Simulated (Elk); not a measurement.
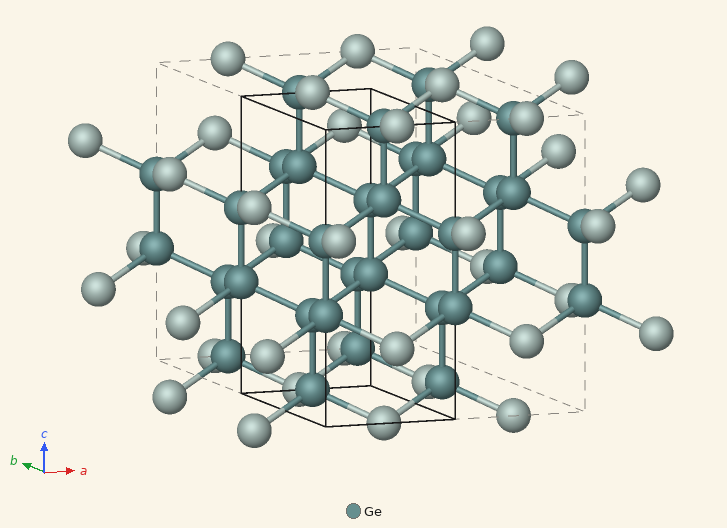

Drawn in the ball-and-stick manner and seen from a general direction. A 2×2×1 array of cells is drawn; the conventional unit cell has the solid edges. Bonded neighbours in the next cells are drawn too, in fainter colours.

- The element is germanium.
- The lattice is rhombohedral (trigonal R) and the space group R-3m (No. 166).
- The cell holds six atoms.
- The neighbours of Ge are four Ge in a tetrahedral arrangement.
- The bonds build a three-dimensional framework.

Origin of the cell: a measured structure from the Crystallography Open Database. The cell was then strained or its atoms displaced on purpose. It was run through Elk as a DFT input.

Timing: the Elk run behind this (2 atoms in its input) took 2.3 min on one thread (processor not recorded).
